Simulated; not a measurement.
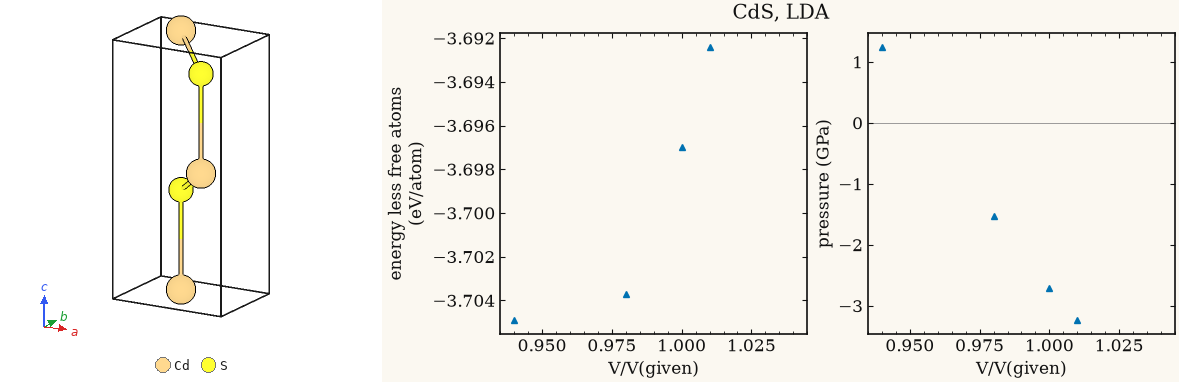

Plotted: energy less free atoms and pressure against V/V(given) for CdS, space group P6_3mc (No. 186). The conventional cell is drawn beside the plot.

Structure:
```yaml
crystal:
  lattice:
    - [4.13480, 0.00000, 0.00000]
    - [-2.06740, 3.58084, 0.00000]
    - [0.00000, 0.00000, 6.74900]
  atoms:
    - { symbol: Cd, position: [0.33333, 0.66667, 0.00000] }
    - { symbol: Cd, position: [0.66667, 0.33333, 0.50000] }
    - { symbol: S, position: [0.33333, 0.66667, 0.38500] }
    - { symbol: S, position: [0.66667, 0.33333, 0.88500] }
```

How it was computed, with an electronic-structure code: periodic Kohn-Sham DFT of a crystal at fixed atoms, scaled to the stated factor times the given cell; pressure positive in compression, energy less spherical unpolarised free atoms. Level: LDA.

method all-electron LAPW; relativity scalar; k mesh 8×8×4; occupations Fermi–Dirac; smearing width 0.02 eV; basis error target 1 (meV/atom); nucleus Gaussian.

V(given) is 24.98 Å³/atom.

The point at V/V(given) 1.04 is left out of the plot. What does the calculation give there?

| V/V(given) | energy less free atoms (eV/atom) | pressure (GPa) |
| --- | --- | --- |
| 1.04 | −3.6738 | −4.657 |

Note: shape and atomic fractions are frozen while scaling, which makes layered, chain and framework solids too stiff.

Run times: 5 timed runs behind this (inputs of 4 atoms) needed 74 s to 2.3 min of wall time each (median 75 s), on one thread of Arm Neoverse V1. Launch command: `dft run input.yaml --threads 1 --pin off --max-ram 4096MiB --backend cpu --events-out ev --progress --plain --runs-dir out`. The hosts were shared, so the times are rough. The program was a development build.
